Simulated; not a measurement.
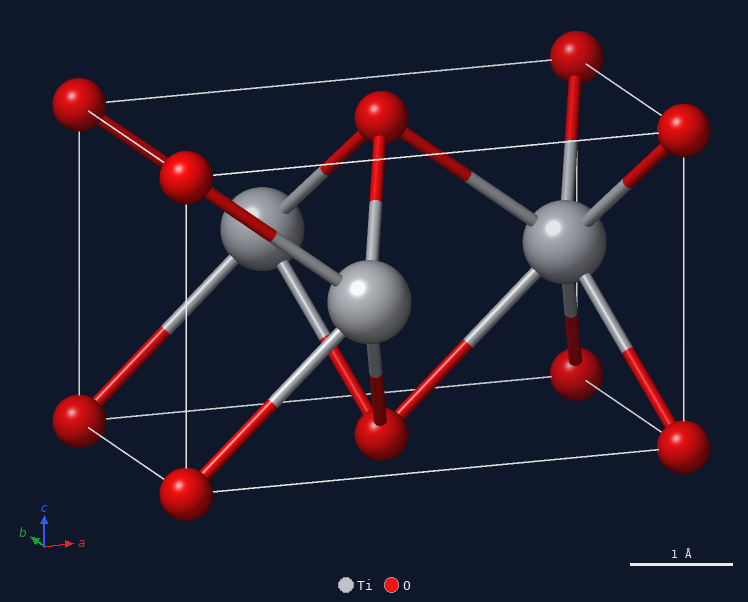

An orthographic ball-and-stick view of the structure, slightly off an axis. The edges of the conventional unit cell are marked. Cell: a = 5.250 Å, b = 3.031 Å, c = 3.238 Å, α = 90.00°, β = 90.00°, γ = 90.00°.

What can be read from this drawing?

- Chemical formula TiO.
- It belongs to space group Cm (No. 8) and has a base-centred monoclinic lattice.
- Counting shared atoms by their share gives 2 Ti, 2 O, or 4 atoms.
- The Ti atoms are each bonded to six O in a distorted trigonal prismatic arrangement at about 2.2 to 2.6 Å. O is coordinated by six Ti in a distorted trigonal prismatic arrangement at about 2.2 to 2.6 Å. Not all metal-metal contacts are counted.
- The bonds build a three-dimensional framework.

It goes back to a structure as deposited in the Crystallography Open Database. The cell was then strained or its atoms displaced on purpose. It was the input of a calculation with the program.

At this level of theory the cell isn't at rest (stretched, at -36 GPa), so its distances can differ from those at equilibrium, the more so the softer the solid.

Timing: the r2SCAN single point behind this (2 atoms in its input) needed 33 s of wall time on one thread of AMD EPYC (Zen 3), with a peak memory of 0.56 GiB. The command was `dft run input.yaml --threads 1 --pin off --max-ram 2560MiB --backend cpu --events-out ev --progress --plain --runs-dir out`. The host was shared, and the program was a development build.
